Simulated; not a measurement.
## CaSe: 9 runs along one coordinate

System: CaSe (I4/mmm, 2 atoms in the cell).
Method: DFT PBE, scalar-relativistic, plane waves, PAW, no spin polarisation.

The 9 runs differ only in the geometry, by a strain of the cell at fixed fractional positions. Against run 5, the strain is εyy = η. The structure derives from an entry of the Crystallography Open Database.

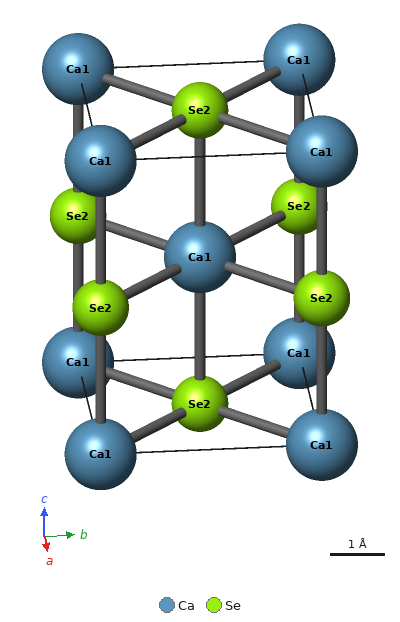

Figure 1. The structure of run 5 (ball-and-stick view of the cell 2 times as large as that of the calculation, set on its symmetry axes, seen at an oblique angle; atoms are numbered from 1 in the order of the input).

### Input of run 5
```yaml
crystal:
  lattice:
    - [0.0, 3.0299, 2.956]
    - [2.956, 0.0, 2.956]
    - [2.956, 3.0299, 0.0]
  atoms:
    - { symbol: Ca, position: [0.0, 0.0, 0.0] }
    - { symbol: Se, position: [0.5, 0.5, 0.5] }
basis:
  ecutwfc: 420
kpoints:
  mp_grid: { grid: [8, 8, 8] }
hamiltonian:
  xc: pbe
scf:
  occupations: { method: gaussian, width: 0.05 }
output:
  forces: true
  stress: true
  eigenvalues: true
```

Lattice vectors (Å) and fractional positions of run 5:
```
   0.000000    3.029900    2.956000
   2.956000    0.000000    2.956000
   2.956000    3.029900    0.000000
Ca  0.000000  0.000000  0.000000
Se  0.500000  0.500000  0.500000
```

Run 7 differs from it as follows:
```diff
-    - [0.0, 3.0299, 2.956]
+    - [0.0, 3.1777, 2.956]
-    - [2.956, 3.0299, 0.0]
+    - [2.956, 3.1777, 0.0]
```

### Results, with one run withheld

| run | strain parameter η (%) | free energy per atom, from the lowest run given (meV) | pressure (GPa) | gap on the mesh (eV) |
| --- | --- | --- | --- | --- |
| 1 | −12.1951 | 162.74 | 10.02 | 1.55 |
| 2 | −9.7561 | 86.21 | 6.97 | 1.71 |
| 3 | −7.3171 | 37.79 | 4.56 | 1.84 |
| 4 | −4.8780 | 10.64 | 2.66 | 1.95 |
| 5 | 0.0000 | 0.00 | 0.00 | 2.08 |
| 6 | 2.4390 | 9.17 | −0.91 | 2.14 |
| 7 | 4.8780 | ? | ? | ? |
| 8 | 6.0976 | 33.80 | −1.90 | 2.22 |
| 9 | 7.3171 | 43.99 | −2.16 | 2.24 |

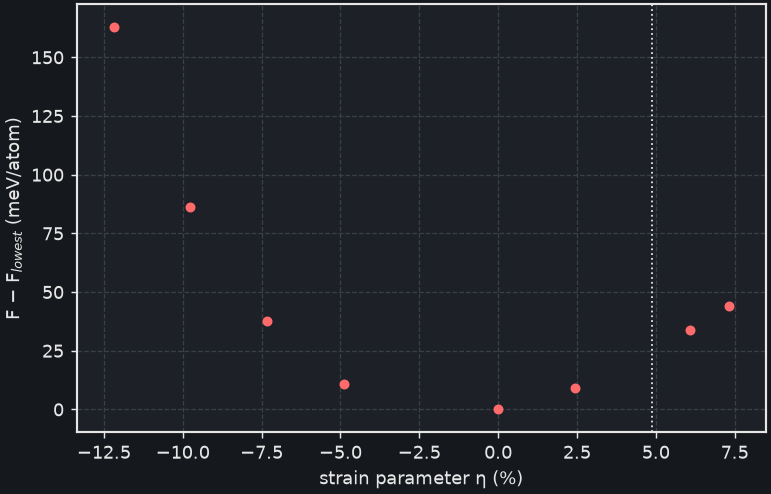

Figure 2. Free energy per atom of the runs given; the dotted line marks run 7.

Fit the runs given and predict run 7.

A cubic polynomial in the coordinate, fitted to the 8 runs given, misses them by at most 1.42 meV per atom. With x = η + 2.2866, it reads F = −2.3669 − 1.4828 x + 1.0793 x² − 0.044882 x³ (meV per atom). At run 7 it gives 25.91 meV per atom, and the run itself gives 24.47. The fit has its minimum at η = −1.5674 %. The gap on the mesh goes, without turning, from 1.55 eV in run 1 to 2.24 eV in run 9; run 7 has 2.19 eV. These are gaps of this functional on this mesh, which can miss the band edges; they aren't the measured gap.

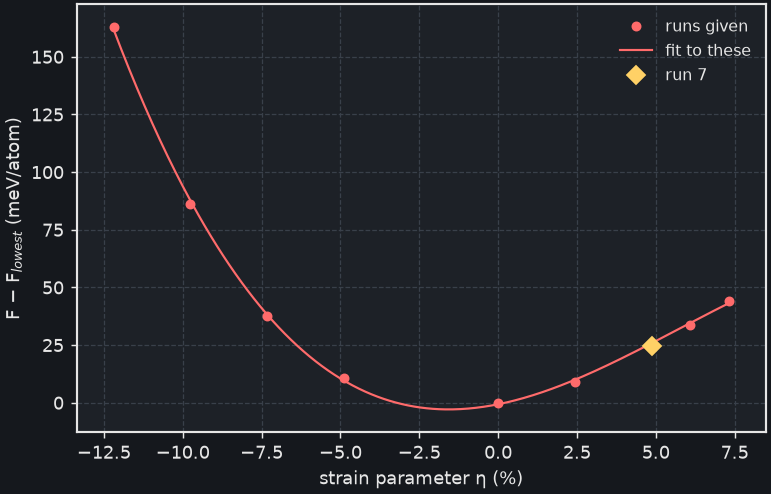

Figure 3. The fit and the withheld run.

### Output, shortened to warnings, some set-up lines, iterations and results (run 7)
```
Basis set: ecut = 420 eV, 1079 PW (Γ), exchange–correlation on 60×60×60 points (8 copies of the dense FFT grid, shifted against one another)
Symmetry: 16 space group operations
k-points: 59 of 512
Initial density: superposition of atomic densities (neutral atoms: chi_scale 0, normalization atom), corrected by the library's trained network
[...]
SCF iter   1: F=—  HF=-7289.948677 eV  |F-HF|=—  |Δ(HF+E_count)|=         —  Δρ=6.38e-4  dr2=2.78e-4  ethr=1.77e-3  ⟨swp⟩=6.9  Hψ=5885  notcnv=0
SCF iter   2: F=—  HF=-7289.948561 eV  |F-HF|=—  |Δ(HF+E_count)|=   1.16e-4  Δρ=2.45e-4  dr2=5.41e-5  ethr=1.07e-6  ⟨swp⟩=2.0  Hψ=2232  notcnv=0
SCF iter   3: F=—  HF=-7289.948600 eV  |F-HF|=—  |Δ(HF+E_count)|=   3.85e-5  Δρ=2.10e-4  dr2=4.04e-5  ethr=2.08e-7  ⟨swp⟩=2.0  Hψ=1770  notcnv=0
SCF iter   4: F=—  HF=-7289.948583 eV  |F-HF|=—  |Δ(HF+E_count)|=   1.65e-5  Δρ=6.57e-5  dr2=1.85e-6  ethr=1.55e-7  ⟨swp⟩=3.0  Hψ=1770  notcnv=0
SCF iter   5: F=-7289.948586 eV  HF=-7289.948585 eV  |F-HF|=1.93e-8  |Δ(HF+E_count)|=   2.20e-6  Δρ=5.05e-6  dr2=1.03e-8  ethr=7.11e-9  ⟨swp⟩=2.0  Hψ=1416  notcnv=0
SCF iter   6: F=-7289.948586 eV  HF=-7289.948586 eV  |F-HF|=4.47e-10  |Δ(HF+E_count)|=   1.78e-8  Δρ=8.42e-7  dr2=2.62e-10  ethr=3.97e-11  ⟨swp⟩=1.9  Hψ=3373  notcnv=0
SCF 1 converged in 6 iterations: F = -7289.948586 eV  dr2 = 2.62e-10
SCF converged after 6 iterations
Free energy (F): -7289.948586 eV
Harris-Foulkes:  -7289.948586 eV  (|F-HF|=4.47e-10)
Internal energy: -7289.948586 eV  (E = F + TS)
E sigma→0 (E₀):  -7289.948586 eV
Fermi energy:    7.383832 eV
--- Per-component energies (eV) ---
  E_band       = -531.181163
  E_kinetic    = 396.983489
  E_local      = -3302.382953  (includes V_loc(G=0)·N_el)
  E_nonlocal   = -533.185423
  E_hartree    = 1511.433756
  E_xc         = -242.558460
  E_vxc        = -270.831342  (∫ρ·V_xc dr)
  E_paw        = -2769.134939  (= ΣΔE_a)
  E_vpaw       = 155.367784  (= ΣTr[D̂ρ^β])
  E_aug_tail   = -0.000606  (compensation charges beyond the density's cutoff)
  E_ewald      = -2351.103450
  E_smearing   = -0.000000  (= −TS)
  E_closure    = -0.000000  (closes the sum)
  Σ components = -7289.948586   (vs F -7289.948586, Δ=0.00e0)
--- Forces (eV/Å), atoms counted from 1 ---
  atom   1  Ca    -0.00000000     0.00000000     0.00000000
  atom   2  Se     0.00000000    -0.00000000     0.00000000
  max |Σ_I F_I| component: 2.21e-29 eV/Å
--- Stress (GPa, compression-positive) ---
       -0.222644       0.000000       0.000000
        0.000000      -4.388291       0.000000
        0.000000       0.000000      -0.222644
  P = ⅓ Tr σ = -1.6112 GPa (-16.112 kbar)
```

Timing: 9 timed runs behind this (PBE single point; inputs of 2 atoms) took 4.3 to 5.5 s of wall time each (median 4.6 s), on one thread (processor not recorded). The program was a development build.
